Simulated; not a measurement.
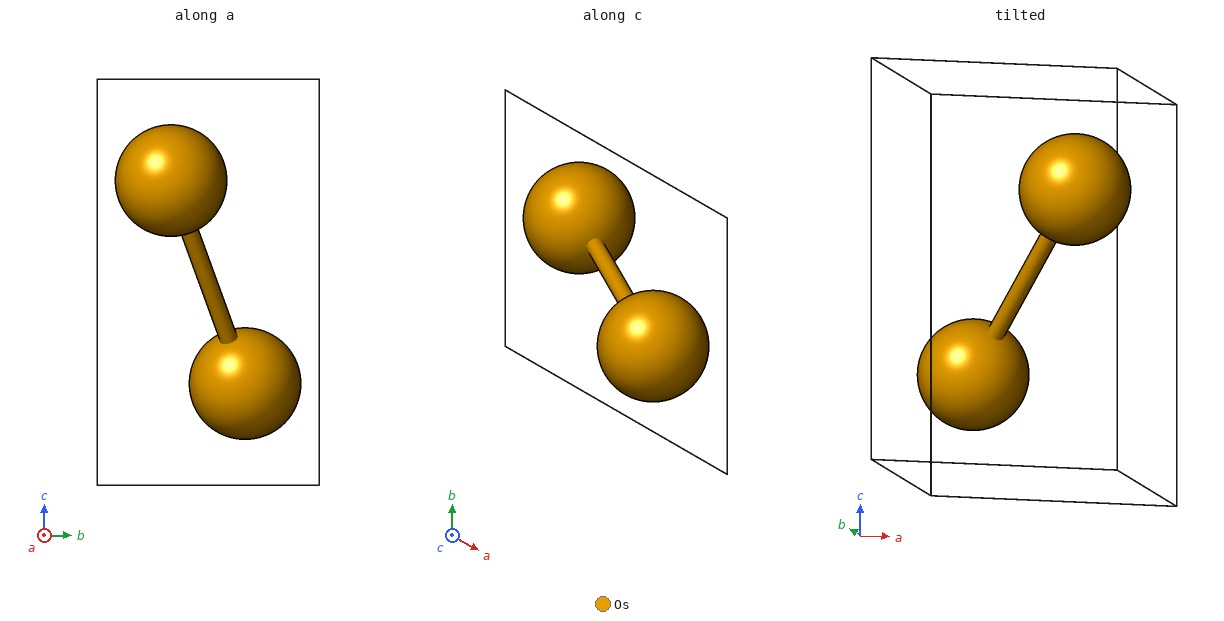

We look at a ball-and-stick model of the crystal along the a axis, along the c axis and slightly off an axis. The conventional unit cell is outlined; an atom on or near a face, edge or corner is repeated at each equivalent position. Cell: a = 2.698 Å, b = 2.698 Å, c = 4.274 Å, α = 90.00°, β = 90.00°, γ = 120.00°.

In words:

- The element is osmium.
- Space group: P6_3/mmc (No. 194). Lattice: primitive hexagonal.
- The structure is of the kind named hexagonal close-packed (Mg type).
- The cell holds two atoms.
- Each Os has twelve Os in an anticuboctahedral arrangement at about 2.6 to 2.7 Å.
- The bonds build a three-dimensional framework.

The structure comes from a structure based on an entry of the Crystallography Open Database. It was relaxed at fixed volume with the program, DFT PBEsol, scalar-relativistic, plane waves, PAW.

At this level of theory the run's own cell isn't at rest (compressed, at 14 GPa), so its distances can differ from those at equilibrium, the more so the softer the solid.

A run of the PBEsol fixed-volume relaxation behind this (2 atoms in its input) took 81 s on one thread of Intel Xeon at 2.5 GHz (Skylake/Cascade Lake), with a peak memory of 0.41 GiB. The host was shared with other jobs. The program was a development build.
